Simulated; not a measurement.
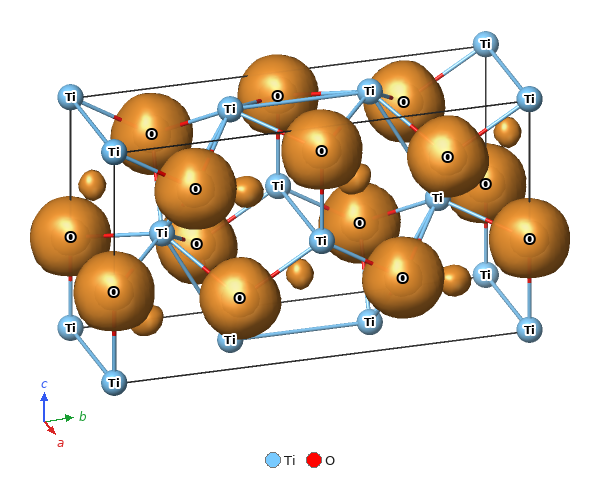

Figure 1: TiO. Isosurface of the electron localisation function at 0.7 (orange), seen at an oblique angle. Core shells and regions of very low density are left out. Sticks mark near contacts.

Space group Amm2; a cell that goes back to a database of computed crystals (as listed there, or changed since), not necessarily the ambient phase; not relaxed (largest force 0.5 eV/Å); computed without spin polarisation.

The calculation used DFT PBEsol, scalar-relativistic, plane waves, PAW.

Q: Where are the electrons localised?

A: At this value the surface marks out six regions wrapped around O (the valence shell of each) and six pockets between the atoms, centred on no nucleus (multi-centre or interstitial), counted in one cell of 12 atoms. Regions shared between cells count once. Along the contacts the grid gives the following. Ti–O (1.94 Å): the ELF peaks at about 0.85 in the valence shell of O, 0.6 Å from its nucleus, and is about 0.20 at the midpoint: no localised pair shows between them. Ti–Ti (2.84 Å): the ELF is about 0.10 at the midpoint: no localised pair shows between them.

Q: Does the calculation give a band gap?

A: It has no gap at the Fermi level in this calculation; for some compounds with open d or f shells that is a failure of the functional, or of the magnetic order tried, and not a property.

Run time: the PBEsol single point behind this (6 atoms in its input) needed 46 s of wall time on 2 threads of Arm Neoverse V2, with a peak memory of 0.77 GiB. Command: `dft run input.yaml --threads 2 --pin off --max-ram 5120MiB --backend cpu --events-out ev --progress --plain --runs-dir out`. The host was shared with other jobs. The program was a development build.
